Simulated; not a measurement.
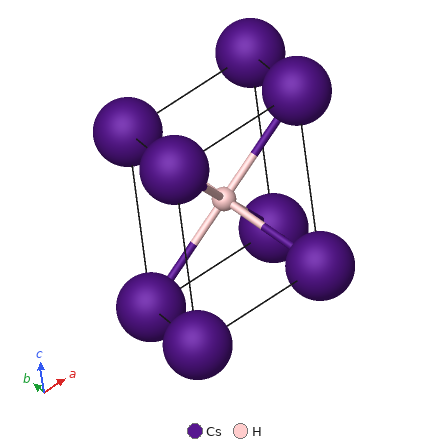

System: CsH, space group Fm-3m (No. 225). The picture shows the cell.

Structure:
```xyz
2
Lattice="0.0000 3.1880 3.1880 3.1880 0.0000 3.1880 3.1880 3.1880 0.0000" Properties=species:S:1:pos:R:3 pbc="T T T"
Cs    0.0000    0.0000    0.0000
H     3.1880    3.1880    3.1880
```

Method: homogeneous strain of a crystal along one Voigt pattern with engineering shear, fractional coordinates fixed, by plane-wave density functional theory with PAW datasets, free energies less that of the undisturbed cell; scalar-relativistic. Level: LDA, no spin polarisation.

wave cutoff 420 eV; k mesh 8×8×8; occupations Gaussian; smearing width 0.05 eV; k shift (0, 0, 0) (mesh steps); start as given; strain pattern (0, 0, 0, 0, 0, 1) (xx yy zz yz xz xy with engineering shear).

The points at strain −0.075, −0.025, 0.05 and 0.1 follow from computed ones by symmetry.

Describe the result: the energy change and tensile stress summed over the strain pattern against strain. The strain takes the values −0.1000, −0.0750, −0.0500, −0.0250, 0.0000, 0.0125, 0.0250, 0.0375, 0.0500, 0.0625, 0.0750, 0.0875, 0.1000.

The energy change is 4.94 meV/atom at strain −0.1000 and 4.94 meV/atom at 0.1000; the lowest computed point is at strain 0.0000 (0.00 meV/atom), and no other minimum shows. The tensile stress summed over the strain pattern rises from −0.556 GPa at strain −0.1000 to 0.556 GPa at 0.1000, and changes sign near 0.000. The slope of stress against strain at the start, which at zero pressure is the clamped-ion constant C66, is 5.5 GPa.

```tsv
strain	energy change (meV/atom)	tensile stress summed over the strain pattern (GPa)
-0.1000	4.94	-0.556
-0.0750	2.77	-0.414
-0.0500	1.23	-0.274
-0.0250	0.31	-0.137
0.0000	0.00	0.000
0.0125	0.08	0.068
0.0250	0.31	0.137
0.0375	0.69	0.205
0.0500	1.23	0.274
0.0625	1.92	0.344
0.0750	2.77	0.414
0.0875	3.77	0.485
0.1000	4.94	0.556
```

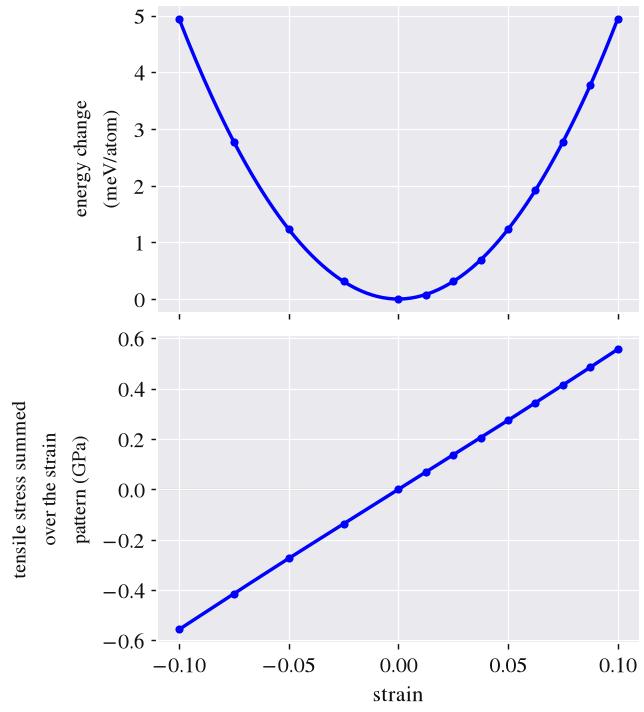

Limits of the calculation: reference crystal is not relaxed.

Timing: 9 of the runs behind this (LDA single point; inputs of 2 atoms) took 1.5 to 5.2 s of wall time each (median 3.8 s), on one thread of Arm Neoverse V1. Launch command: `dft run input.yaml --threads 1 --pin off --max-ram 2560MiB --backend cpu --events-out ev --progress --plain --runs-dir out`. The hosts were shared, so the times are rough. The program was a development build.
